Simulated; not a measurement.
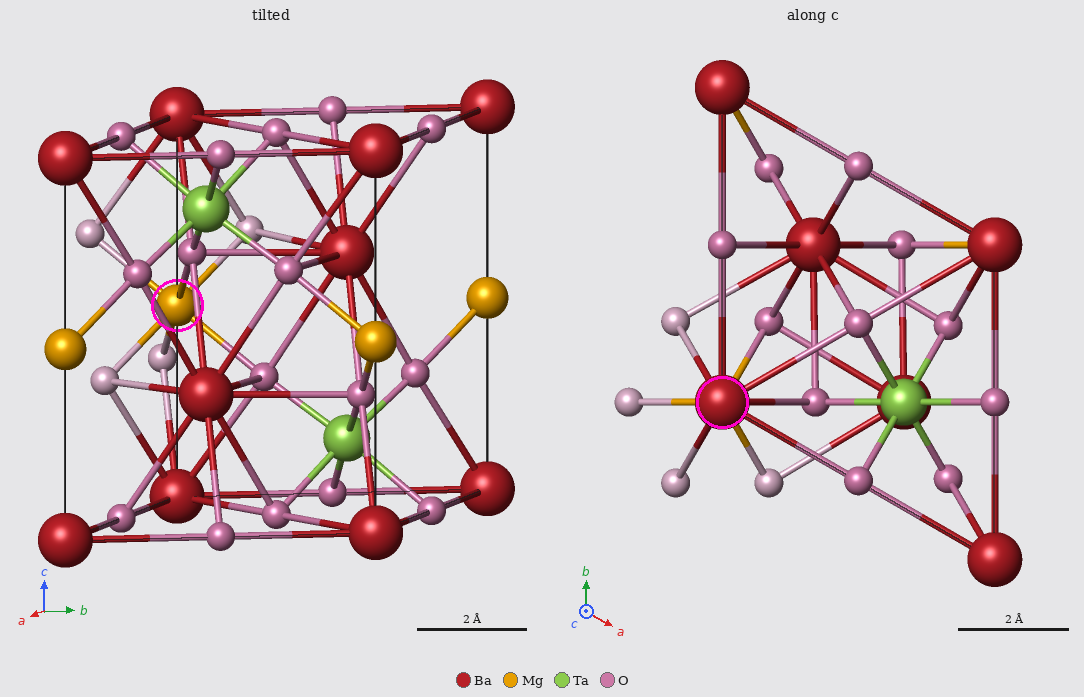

View slightly off an axis and along the c axis, drawn as a ball-and-stick model. The conventional unit cell is outlined; an atom on or near a face, edge or corner is repeated at each equivalent position. The neighbours of the ringed atom that lie outside the box are added in fainter colours.

Pairs joined by sticks: Ba–O up to 3.64 Å, Mg–O up to 2.66 Å, O–Ta up to 2.44 Å (cut-off distances).

Q: What ratio of elements does the structure have?

A: Ba₃MgTa₂O₉. The cell holds 3 Ba, 1 Mg, 2 Ta, 9 O, counting shared atoms by their share.

Q: What is the environment of the ringed atom?

A: It is the only magnesium atom in the cell, bonded to six O in an octahedral arrangement at about 2.1 Å.

Q: Identify the Bravais lattice.

A: Primitive hexagonal lattice; the crystal system is trigonal.

Q: What space-group symmetry does the structure have?

A: P-3m1 (No. 164).

Q: Which atoms are bonded to Ta?

A: Six O in a distorted octahedral arrangement at about 1.9 to 2.1 Å.

Q: In how many dimensions do the bonds extend?

A: The bonds build a three-dimensional framework.

It goes back to a structure as deposited in the Crystallography Open Database. The atoms were relaxed in a fixed cell with DFT, PBE, plane-wave PAW, scalar-relativistic, frozen cores.

The run behind this (15 atoms in its input) took 65 s (wall time) on one thread of Intel Xeon 6975P-C (Granite Rapids), with a peak memory of 0.62 GiB. Command: `dft run input.yaml --threads 1 --pin off --max-ram 3072MiB --backend cpu --events-out ev --progress --plain --runs-dir out`. The host was shared, and the program was a development build.
